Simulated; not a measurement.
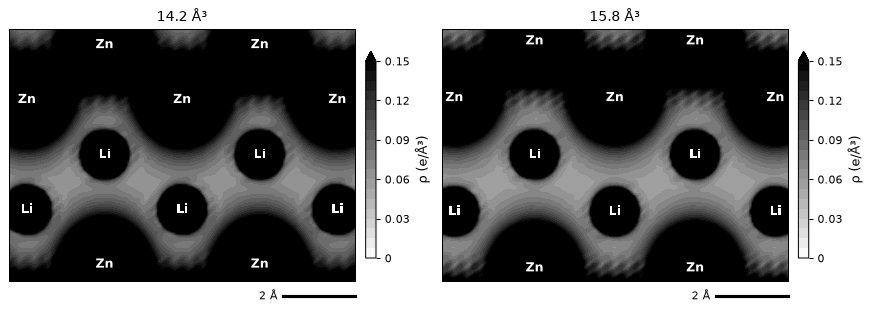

LiZn. The valence pseudo-density of cells scaled evenly to different volumes (given per atom above each panel), on the (11̄0) plane of each (indices in the axes of the cell below), at one length scale and on one colour scale.

Theory: Kohn-Sham DFT of a periodic cell, PBE, built-in PAW.

The largest cell:

```cif
data_structure
_symmetry_space_group_name_H-M 'P 1'
_symmetry_Int_Tables_number 1
_cell_length_a 4.4661
_cell_length_b 4.4661
_cell_length_c 4.4661
_cell_angle_alpha 60.000
_cell_angle_beta 60.000
_cell_angle_gamma 60.000
_cell_volume 62.99
loop_
_atom_site_label
_atom_site_type_symbol
_atom_site_fract_x
_atom_site_fract_y
_atom_site_fract_z
_atom_site_occupancy
Zn1 Zn 0.25000 0.25000 0.25000 1
Zn2 Zn 0.00000 0.00000 0.00000 1
Li1 Li 0.75000 0.75000 0.75000 1
Li2 Li 0.50000 0.50000 0.50000 1
```

| volume (Å³/atom) | Li–Li contact in the plane (Å) | ρ at its midpoint (e/Å³) | pressure (GPa) | 
| --- | --- | --- | --- |
| 14.23 | 2.644 | 0.064 | 1.2 | 
| 15.14 | 2.699 | ? | ? | 
| 15.75 | 2.735 | 0.057 | −2.6 | 

### What values belong in the row with question marks?

Over the known rows ln ρ falls by 1.27 per Å of Li–Li distance (the line through the two), which gives 0.060 e/Å³ at 2.699 Å; the calculation gives 0.059 e/Å³. For the pressure, a straight line in volume between the neighbouring rows gives −1.1 GPa; the calculation gives −1.3.

Cost: 3 timed runs behind this (PBE single point; inputs of 4 atoms) took 0.91 to 1 s of wall time each, on 2 threads of Arm Neoverse V2. Launch command: `dft run input.yaml --threads 2 --pin off --max-ram 5120MiB --backend cpu --events-out ev --progress --plain --runs-dir out`. The hosts were shared, so the times are rough. The program was a development build.
